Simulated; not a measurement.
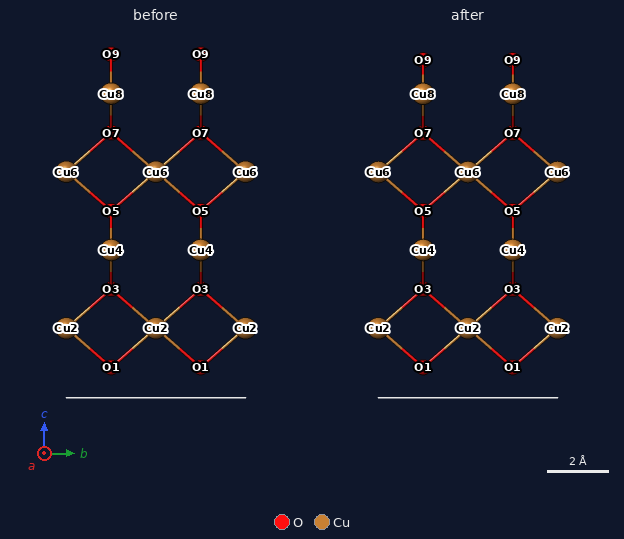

The structure of a slab of composition Cu₄O₅ (cut from the Cccm phase) before (left) and after (right) a constrained relaxation, at one scale.

A ball-and-stick model of the 2 × 2 repeat of the cell, outlined in the plane, without the vacuum, seen along the a axis.

Case: clean slab, lower half held. The slab is the (0 0 1) face of CuO. 4 atoms are held fixed.

Computed with DFT PBE, scalar-relativistic, plane waves, PAW.

The input:
```yaml
crystal:
  lattice:
    - [2.948703264, 0.0, 0.0]
    - [-0.0081921837, 2.9486918841, 0.0]
    - [0.0, 0.0, 27.3025242337]
  atoms:
    - { symbol: O, position: [0.5, 0.5, 0.3113265252] }
    - { symbol: Cu, position: [0.5, 0.0, 0.3584948939] }
    - { symbol: O, position: [0.5, 0.5, 0.4056632626] }
    - { symbol: Cu, position: [0.0, 0.5, 0.4528316313] }
    - { symbol: O, position: [0.5, 0.5, 0.5] }
    - { symbol: Cu, position: [0.5, 0.0, 0.5471683687] }
    - { symbol: O, position: [0.5, 0.5, 0.5943367374] }
    - { symbol: Cu, position: [0.0, 0.5, 0.6415051061] }
    - { symbol: O, position: [0.5, 0.5, 0.6886734748] }
basis:
  ecutwfc: 420
kpoints:
  mp_grid: { grid: [10, 10, 1] }
hamiltonian:
  xc: pbe
scf:
  occupations: { method: gaussian, width: 0.1 }
output:
  forces: true
  eigenvalues: true
relax:
  adjacent_minimum: "off"
  f_tol: 0.03
  max_steps: 70
  constraints: [{ sites: [0, 1, 2, 3] }]
efield:
  axis: 3
  dipole_correction: true
  ramp_width: 0.04
```

Command:
```bash
dft run input.yaml --threads 2 --pin off --max-ram 5120MiB --backend cpu --events-out ev --progress --plain --runs-dir out
```

Q: What changed between the two?

A: The energy falls by 0.213 eV per cell of the calculation in 4 geometry steps. The largest force component left free by the constraints goes from 2.2 to 0.0018 eV/Å. O9 moves most: 0.19 Å along the normal (−c). Largest moves by element: O 0.19 Å, Cu 0.01 Å. The cell doesn't change. Near-neighbour distances that change, for instance: Cu8–O9 1.958 → 1.845 Å. Bond angles that change, for instance: Cu8–O9–Cu8 97.7° → 106.1°, O9–Cu8–O9 97.7° → 106.1°, O7–Cu8–O9 82.3° → 78.1°.

Time and hardware: a run of the PBE relaxation behind this (9 atoms in its input) took 2.8 min of wall time on 2 threads of Arm Neoverse V2, with a peak memory of 0.84 GiB. The host was shared, so the time is rough. The program was a development build.
